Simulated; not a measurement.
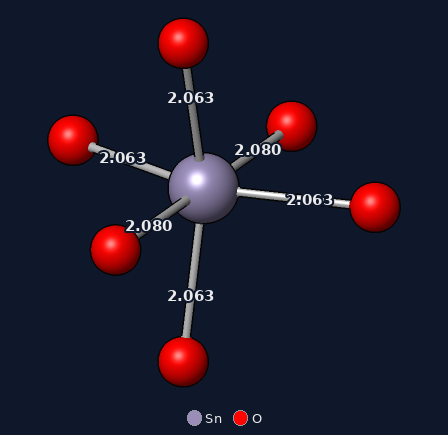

The surroundings of site Sn1 (at 0.000, 0.500, 0.250) in SnO$_{2}$ in space group I4_1/amd, with bond lengths in Å.

Origin of the cell: the end point of a relaxation with DFT PBEsol, scalar-relativistic, plane waves, PAW.

```xyz
12
Lattice="4.0115 0.0000 0.0000 0.0000 4.0115 0.0000 0.0000 0.0000 10.2481" Properties=species:S:1:pos:R:3 pbc="T T T"
Sn    0.0000    2.0058    2.5620
Sn    0.0000    0.0000    0.0000
O     2.0058    2.0058    3.0445
O     0.0000    2.0058    4.6416
O     0.0000    0.0000    2.0796
O     0.0000    2.0058    0.4825
Sn    2.0058    0.0000    7.6861
Sn    2.0058    2.0058    5.1241
O     0.0000    0.0000    8.1686
O     2.0058    0.0000    9.7657
O     2.0058    2.0058    7.2036
O     2.0058    0.0000    5.6066
```

Bond valence s = exp((R0 − d)/b), R0 fitted to published crystal structures with b = 0.37 Å; R0 in Å: Sn4+–O 1.887.

### Calculate the bond-valence sum of Sn1 from the bonds drawn.

4 × 0.621 + 2 × 0.594 = 3.67 v.u., against a formal valence of 4: underbonded (bonds long for this ion) by 0.33.

### And over the whole structure?

```csv
site,"x, y, z",formal valence,bond-valence sum,difference
Sn1,"0.000, 0.500, 0.250",+4,3.70,-0.30
O1,"0.500, 0.500, 0.297",−2,1.85,-0.15
```

These sums include all anions within 5 Å. The global instability index (root mean square of the differences over all atoms) is 0.21 v.u.: above 0.2, which by the usual rule of thumb marks a strained structure, or a parameter that doesn't suit the bond.

Time and hardware: a run of the PBEsol cell relaxation behind this (6 atoms in its input) took 14 s on 4 threads of Intel Xeon 6975P-C (Granite Rapids), with a peak memory of 0.6 GiB. Launch command: `dft run input.yaml --threads 4 --pin off --max-ram 9216MiB --backend cpu --events-out ev --progress --plain --runs-dir out`. The host was shared, so the time is rough. The program was a development build.
